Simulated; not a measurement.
System: I, space group Cmce (No. 64), 4 atoms in the primitive cell; a = 4.35 Å, b = 4.35 Å, c = 9.79 Å, α = 90.00°, β = 90.00°, γ = 66.76°. Run without spin-orbit coupling: LDA, built-in PAW, 5×5×3 k mesh, 420 eV cutoff, fixed occupations. Run with it: LDA, built-in PAW, 5×5×3 k mesh, 420 eV cutoff, Fermi-Dirac smearing of 0.05 eV. Neither carries moments.

Without spin-orbit coupling the direct gap is 1.31 eV at Γ.

Question: What does spin-orbit coupling change near the gap?

Answer: The vertical gap goes from 1.31 to 1.17 eV at Γ.

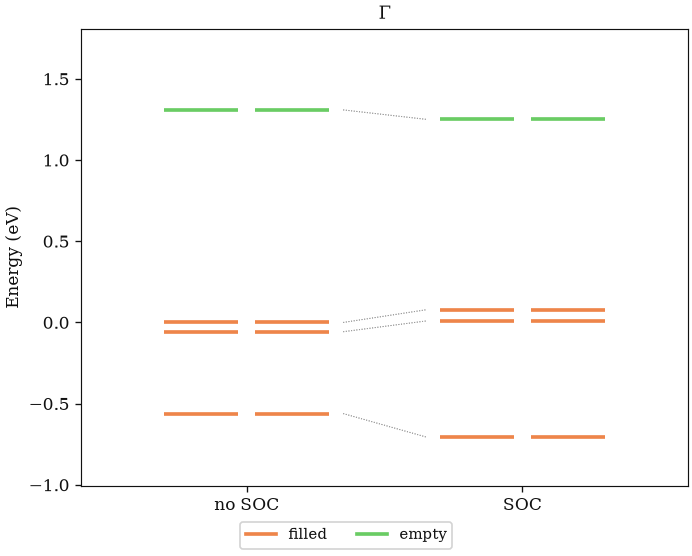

Levels at Γ, each bar one state with spin counted. Zero is the valence top without spin-orbit coupling, and the two sets are aligned on the mean of the six top valence states at Γ.

The PAW data sets were made with another functional. LDA, GGA and most meta-GGA functionals understate gaps. without SOC: some modes are imaginary.

Wall times: LDA phonon run, 97 s on 2 threads of AMD EPYC 9R45 (Zen 5); LDA band structure with spin-orbit coupling (4 atoms), 3.6 min on 2 threads of Intel Xeon Platinum 8488C (Sapphire Rapids). This isn't a like-for-like benchmark. The hosts were shared with other jobs. The program was a development build.
